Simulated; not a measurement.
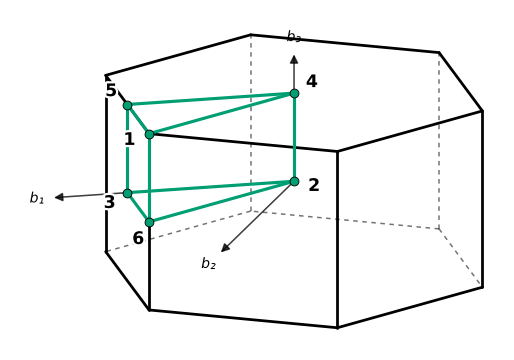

Crystal: Zr, the geometry relaxed with DFT PBE, scalar-relativistic, plane waves, PAW. The first Brillouin zone of a primitive hexagonal lattice (hP; extended symbol hP2) is drawn with its special points numbered. All values are computed from the atomic coordinates in the standard setting (tolerance 0.002 Å).

a = 3.232 Å, b = 3.232 Å, c = 5.170 Å, α = 90.00°, β = 90.00°, γ = 120.00°.

Labels and path follow the convention of Hinuma et al. (2017), as computed by seekpath; the arrows show the directions of the reciprocal primitive vectors b₁, b₂, b₃, in which coordinates are given.

Give the label and coordinates of each numbered point.

Answer.
| no. | label | coordinates |
| --- | --- | --- |
| 1 | H | (1/3, 1/3, 1/2) |
| 2 | Γ | (0, 0, 0) |
| 3 | M | (1/2, 0, 0) |
| 4 | A | (0, 0, 1/2) |
| 5 | L | (1/2, 0, 1/2) |
| 6 | K | (1/3, 1/3, 0) |

A run of the PBE cell relaxation behind this (2 atoms in its input) needed 15 s (wall time) on one thread of Arm Neoverse V1, with a peak memory of 0.36 GiB. The host was shared, and the program was a development build.
